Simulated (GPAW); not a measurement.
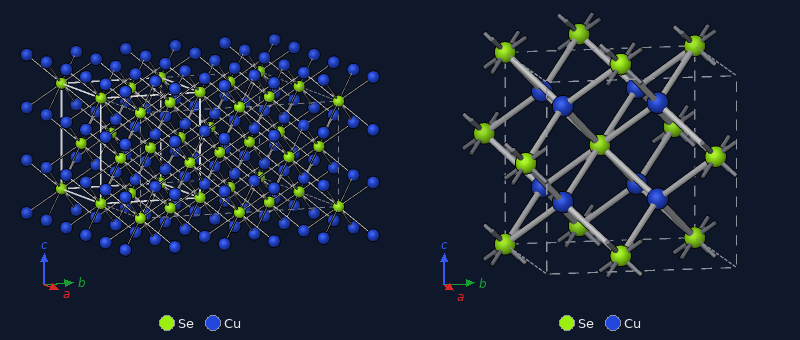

Left: the structure. Right: its underlying net. Nodes are coloured by element. Short stubs are edges that leave the cut-out.

System Cu₂Se (space group Fm-3m, No. 225); source of the atomic positions: a cell listed in the Materials Project, as set up for an electronic-structure calculation.

Bonds are taken as Cu–Se below 2.8 Å. Atoms with one bond or none are removed and atoms with two bonds are replaced by edges, until no such atom is left.

The result is a binodal (4,8)-connected, three-periodic net: Cu is a 4-connected node; Se is an 8-connected node, in the ratio 2:1. It is the flu net, known from fluorite. It is a single net, without interpenetration.

```csv
node,links,point symbol,coordination sequence
Cu,4,4⁶,4 22 24 82 64 182
Se,8,4¹²·6¹²·8⁴,8 12 48 42 128 92
```

The PBE single point behind this (3 atoms in its input) took 48 s of wall time on one thread of Arm Neoverse N1. The host was shared with other jobs, which can slow a run.
